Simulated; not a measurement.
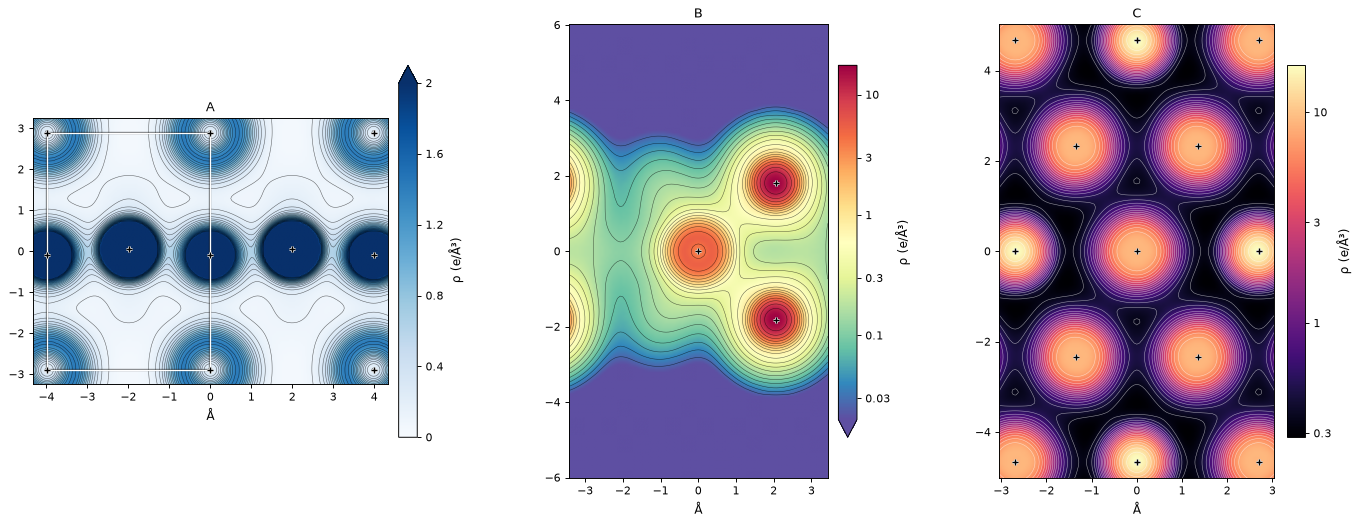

The valence electron density of 3 systems, each on a plane through atoms (crosses mark nuclei in the plane).

Theory: DFT PBE, scalar-relativistic, plane waves, PAW.

System 1: BaTiO3, the (011) plane of the conventional cell. Space group P4mm; computed without spin polarisation.

```xyz
5
Lattice="3.9853 0.0000 0.0000 0.0000 3.9853 0.0000 0.0000 0.0000 4.2022" Properties=species:S:1:pos:R:3 pbc="T T T"
Ba    0.0000    0.0000    4.1573
Ti    1.9926    1.9926    1.9837
O     1.9926    1.9926    0.1718
O     1.9926    0.0000    2.1868
O     0.0000    1.9926    2.1868
```

System 2: VIr3, the (111) plane of the conventional cell. Space group Pm-3m; computed pressure about 6 GPa in this cell; computed without spin polarisation.

```
CELL_PARAMETERS angstrom
3.81200 0.00000 0.00000
0.00000 3.81200 0.00000
0.00000 0.00000 3.81200
ATOMIC_POSITIONS crystal
V 0.00000 0.00000 0.00000
Ir 0.00000 0.50000 0.50000
Ir 0.50000 0.00000 0.50000
Ir 0.50000 0.50000 0.00000
```

System 3: Te2W (slab), the (110) plane of the calculation cell, a cut from vacuum to vacuum. 

Q: Match each panel to its system.

A: Panel A is system 1, BaTiO3: the plane holds Ba, Ti and O. Ba–O (2.80 Å): ρ is about 0.2 e/Å³ halfway. Panel B is system 3, Te2W: the plane holds W and Te. Te–W (2.74 Å): ρ at the midpoint is about 0.47 e/Å³. Panel C is system 2, VIr3: the plane holds V and Ir. V–Ir (2.70 Å): ρ is about 0.37 e/Å³ halfway.

Wall times: PBE single point (4 atoms), 13 s on one thread; PBE cell relaxation (2 runs, 3 to 5 atoms), 13 s to 2.1 min each on 2 to 4 threads. They ran on Arm Neoverse V1. Launch command of the longest: `dft run input.yaml --threads 2 --pin off --max-ram 5120MiB --backend cpu --events-out ev --progress --plain --runs-dir out`. This isn't a like-for-like benchmark. The hosts were shared with other jobs. The program was a development build.
